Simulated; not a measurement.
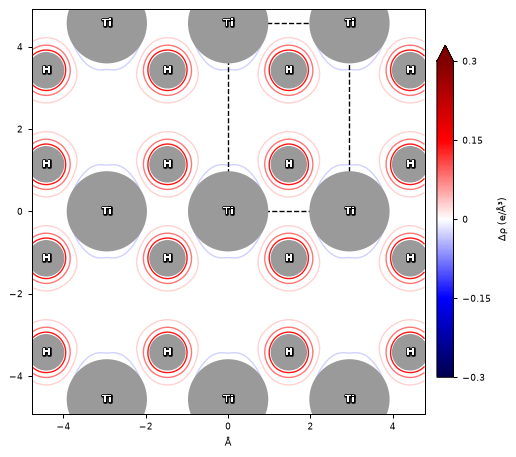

Figure. TiH. Deformation density (self-consistent density less superposed neutral spherical atoms): a map on the (100) plane of the conventional cell, with grey discs over the atomic cores. Cores are masked to 1.0 Å (Ti) and 0.4 Å (H).

Space group P4_2/mmc. The cell comes from a database of computed structures, not from a measurement.

Method: DFT PBE, scalar-relativistic, plane waves, PAW.

Core electrons are frozen (PAW), so the fields are smoothed inside the atomic spheres.

Input file:

```
crystal:
  lattice:
    - [2.9474928546, 0.0, 0.0]
    - [0.0, 2.9474928546, 0.0]
    - [0.0, 0.0, 4.56814048]
  atoms:
    - { symbol: Ti, position: [0.5, 0.0, 0.5] }
    - { symbol: Ti, position: [0.0, 0.5, 0.0] }
    - { symbol: H, position: [0.0, 0.0, 0.25] }
    - { symbol: H, position: [0.0, 0.0, 0.75] }
basis:
  ecutwfc: 420
  fft_grid_basis: typed
kpoints:
  mp_grid: { grid: [12, 12, 8] }
hamiltonian:
  xc: pbe
  pseudopotentials: { kind: paw }
scf:
  occupations: { method: gaussian, width: 0.05 }
output:
  forces: true
  stress: true
  eigenvalues: true
  bader: true
  write_density: true
  volumetric_format: npy
  elf: true
```

Command:

```sh
dft run input.yaml --threads 1 --pin off --max-ram 2560MiB --backend cpu --events-out ev --progress --plain --runs-dir out
```

The picture shows the conventional cell (a = 2.95 Å, b = 2.95 Å, c = 4.57 Å, α = 90.00°, β = 90.00°, γ = 90.00°).

Question: Describe the bonding charge.

Answer: H–Ti (1.86 Å): Δρ is −0.04 e/Å³ at the midpoint (inside or at the edge of a masked core, so read it with care).
- Ti–Ti (2.95 Å): Δρ is about zero at the midpoint.
- Over the whole cell, outside the masked cores, the largest gain lies at the edge of the masked core of H, and the largest loss lies at the edge of the masked core of Ti.
- The rearranged charge, half the integral of |Δρ|, is about 0.14 e an atom.
- Bader charges: Ti +0.83 and H −0.83 e.

Run time: 47 s on 1 thread of Arm Neoverse N1, with other jobs on the host, peak memory 0.35 GiB.
